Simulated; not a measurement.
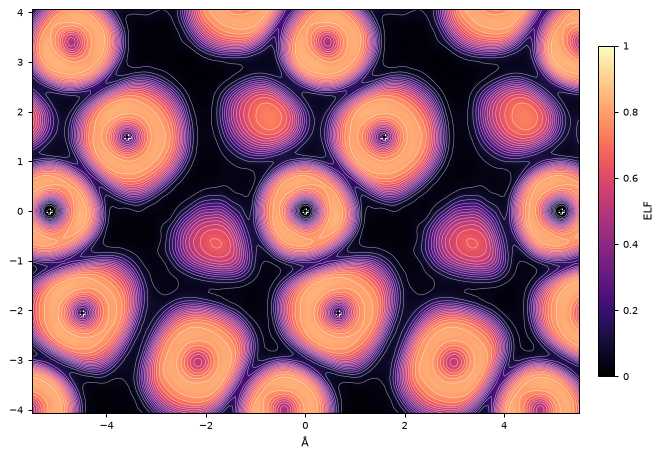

The ELF on a plane through atoms (crosses mark nuclei in the plane).

Level of theory: DFT, HSE06, plane waves, PAW.

Candidates:
A. SiO2, a = 4.98 Å, b = 4.98 Å, c = 6.91 Å, α = 90.00°, β = 90.00°, γ = 90.00°. Space group P4₁2₁2; a structure from a database of computed crystals, not necessarily the ambient phase; started from the database structure prototype, which need not be the ambient phase.
B. ZrO2, a = 5.15 Å, b = 5.23 Å, c = 5.33 Å, α = 90.00°, β = 99.41°, γ = 90.00°. Space group P2₁/c; a structure from a database of computed crystals, not necessarily the ambient phase; started from the database structure prototype, which need not be the ambient phase; computed pressure about −3 GPa in this cell.
C. Ta2O5, a = 3.84 Å, b = 13.00 Å, c = 3.88 Å, α = 90.00°, β = 90.00°, γ = 90.00°. Space group Pmmn; a structure from a database of computed crystals, not necessarily the ambient phase; started from the database structure prototype, which need not be the ambient phase.

> Which system is this?

Candidate B: ZrO2 on the (011) plane of the conventional cell, which holds Zr and O. Zr–O (2.17 Å): the ELF peaks at about 0.85 in the valence shell of O, 0.6 Å from its nucleus, and drops to about 0.20 between the two atoms (no shared electron pair shows on this line).

Time and hardware: 3 timed runs behind this (HSE06 single point; inputs of 12 to 14 atoms) took 95 s to 2.7 min of wall time each, on one NVIDIA H100 GPU, with 2 threads of AMD EPYC 7R13 (Zen 3). The hosts were shared, so the times are rough. The program was a development build.
